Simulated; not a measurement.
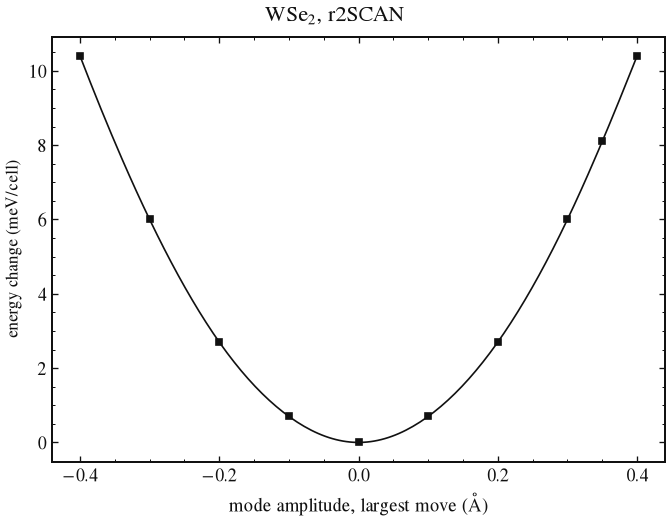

The plot gives the computed energy change against mode amplitude for WSe₂, space group P-6m2 (No. 187).

Structure:
```
CELL_PARAMETERS angstrom
3.31442 0.00000 0.00000
-1.65721 2.87038 0.00000
0.00000 0.00000 29.80009
ATOMIC_POSITIONS crystal
W 0.66667 0.33333 0.00000
W 0.33333 0.66667 0.76994
W 0.33333 0.66667 0.23006
Se 0.33333 0.66667 0.05577
Se 0.66667 0.33333 0.82572
Se 0.66667 0.33333 0.28580
Se 0.33333 0.66667 0.94423
Se 0.66667 0.33333 0.71420
Se 0.66667 0.33333 0.17428
```

Displacement pattern for amplitude 1 (x, y, z for each atom, in the order of the cell):
```tsv
atom	x	y	z
W1	0.00	0.00	0.00
W2	-0.71	-0.71	0.00
W3	0.71	0.71	0.00
Se4	0.00	0.00	0.00
Se5	-0.70	-0.70	0.00
Se6	0.71	0.71	0.00
Se7	0.00	0.00	0.00
Se8	-0.71	-0.71	0.00
Se9	0.70	0.70	0.00
```

How it was computed, with an electronic-structure code: a normal mode of the cell frozen into a crystal at growing amplitude, by plane-wave density functional theory with PAW datasets, free energies less that of the undisturbed cell, pressure positive in compression; scalar-relativistic. Level: r2SCAN, no spin polarisation.

| setting | value |
| --- | --- |
| wave cutoff | 500 eV |
| k mesh | 12×12×1 |
| occupations | Gaussian |
| smearing width | 0.05 eV |
| k shift | (0, 0, 0) (mesh steps) |
| start | relaxed |

The points at mode amplitude −0.3, −0.1, 0.2 and 0.4 follow from computed ones by symmetry.

From this curve and the settings, what does the calculation give for the force along the mode, pressure and gap on the k mesh at the same points?

The force along the mode falls from 0.0502 eV/Å at mode amplitude −0.40 Å to −0.0502 eV/Å at 0.40 Å, and changes sign near 0.00 Å. The pressure goes from 0.030 GPa at mode amplitude −0.40 Å to 0.030 GPa at 0.40 Å, not monotonically, with a low of 0.006 GPa at 0.00 Å. The gap on the k mesh stays open and runs from 1.508 eV at mode amplitude −0.40 Å to 1.508 eV at 0.40 Å, with its largest value, 1.513 eV, at 0.00 Å.

| mode amplitude, largest move (Å) | force along the mode (eV/Å) | pressure (GPa) | gap on the k mesh (eV) |
| --- | --- | --- | --- |
| −0.40 | 0.0502 | 0.030 | 1.508 |
| −0.30 | 0.0391 | 0.020 | 1.510 |
| −0.20 | 0.0265 | 0.012 | 1.511 |
| −0.10 | 0.0135 | 0.008 | 1.512 |
| 0.00 | 0.0000 | 0.006 | 1.513 |
| 0.10 | −0.0135 | 0.008 | 1.512 |
| 0.20 | −0.0265 | 0.012 | 1.511 |
| 0.30 | −0.0391 | 0.020 | 1.510 |
| 0.35 | −0.0448 | 0.025 | 1.509 |
| 0.40 | −0.0502 | 0.030 | 1.508 |

Time and hardware: 6 of the runs behind this (r2SCAN single point; inputs of 9 atoms) needed 47 s to 1.8 min of wall time each (median 88 s), on 2 threads of Arm Neoverse V1 or virtual AMD Turin (Zen 5). Launch command: `dft run input.yaml --threads 2 --pin off --max-ram 5120MiB --backend cpu --events-out ev --progress --plain --runs-dir out`. The hosts were shared, and the program was a development build.
